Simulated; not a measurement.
System: RbBr.

The calculation's input:

```
crystal:
  lattice:
    - [0.0, 3.403999307, 3.403999307]
    - [3.403999307, 0.0, 3.403999307]
    - [3.403999307, 3.403999307, 0.0]
  atoms:
    - { symbol: Rb, position: [0.0, 0.0, 0.0] }
    - { symbol: Br, position: [0.5, 0.5, 0.5] }
hamiltonian:
  xc: lda
  pseudopotentials: { kind: paw }
kpoints:
  mp_grid: { grid: [7, 7, 7] }
scf:
  occupations: { method: fermi_dirac, width: 0.05 }
output:
  forces: true
  stress: true
  eigenvalues: true
  write_density: true
  write_potential: true
  elf: true
  volumetric_format: npy
```

Run with:

```sh
dft run input.yaml --threads 2 --pin off --max-ram 5632MiB --backend cpu --events-out ev --progress --plain --runs-dir out
```

Below, planes, directions and counts refer to the conventional cell (a = 6.81 Å, b = 6.81 Å, c = 6.81 Å, α = 90.00°, β = 90.00°, γ = 90.00°).

Space group Fm-3m.

Method: Kohn-Sham DFT of a periodic cell, LDA, built-in PAW.

Q: Predict the valence pseudo-density and electron localisation function between the atoms.

A: Rb–Br (3.40 Å): ρ is about 0.09 e/Å³ halfway; the ELF is about 0.10 at the midpoint; a closed-shell, largely ionic contact.

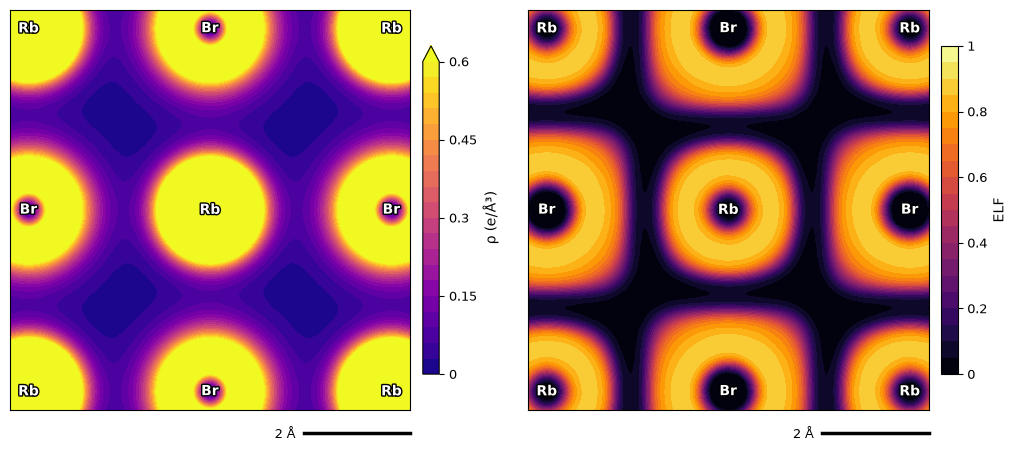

Computed valence pseudo-density and electron localisation function on the (010) plane of the conventional cell, in this order. 

In a PAW calculation such maps are meaningful between the atoms, not at the nuclei.

Cost: the LDA single point behind this (2 atoms in its input) took 0.74 s on 2 threads of Intel Xeon 6975P-C (Granite Rapids), with a peak memory of 0.35 GiB. The host was shared with other jobs. The program was a development build.
